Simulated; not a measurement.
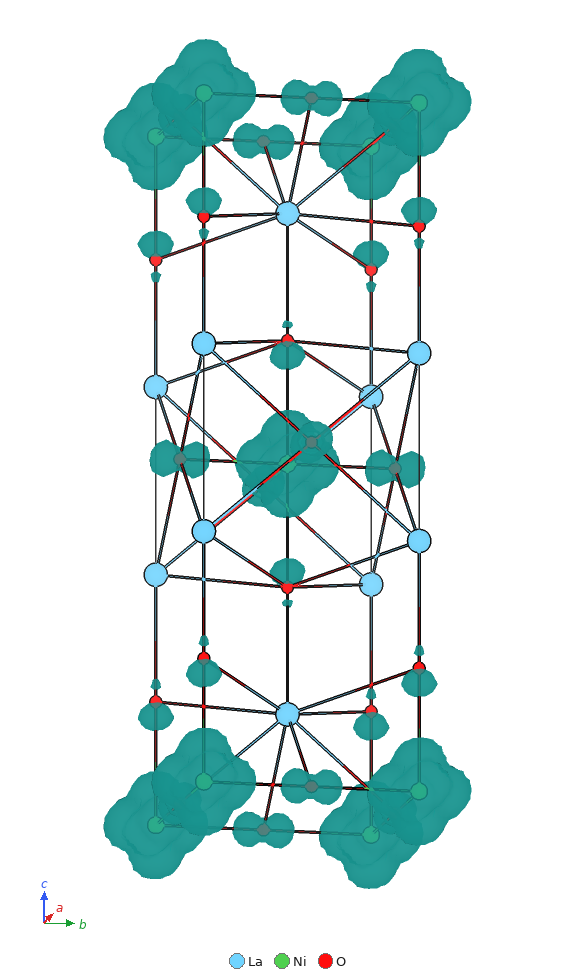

La$_{2}$NiO$_{4}$. Isosurfaces of the spin density at +0.1 (teal) and −0.1 e/Å³ (pink), seen at an oblique angle. Sticks mark near contacts.

Space group I4/mmm; Hubbard U of 3 eV on Ni d only; spin-polarised.

Computed with DFT PBE+U, scalar-relativistic, plane waves, PAW.

The density is the valence pseudo-density of a PAW calculation; it isn't the true density close to the nuclei.

> Describe the spin distribution.

The spin density sits on Ni: +1.6 μB (×2) in one cell of 14 atoms, with smaller moments on other sites: O (up to +0.09 μB): parallel moments, as they must be, since the calculation's own cell holds one magnetic site. The cell of the calculation (7 atoms) carries 2.0 μB of net spin moment. Only one sign reaches the isovalue.

The PBE+U cell relaxation behind this (7 atoms in its input) needed 3.8 min (wall time) on 8 threads of Arm Neoverse V2, with a peak memory of 1.9 GiB. The host was shared, and the program was a development build.
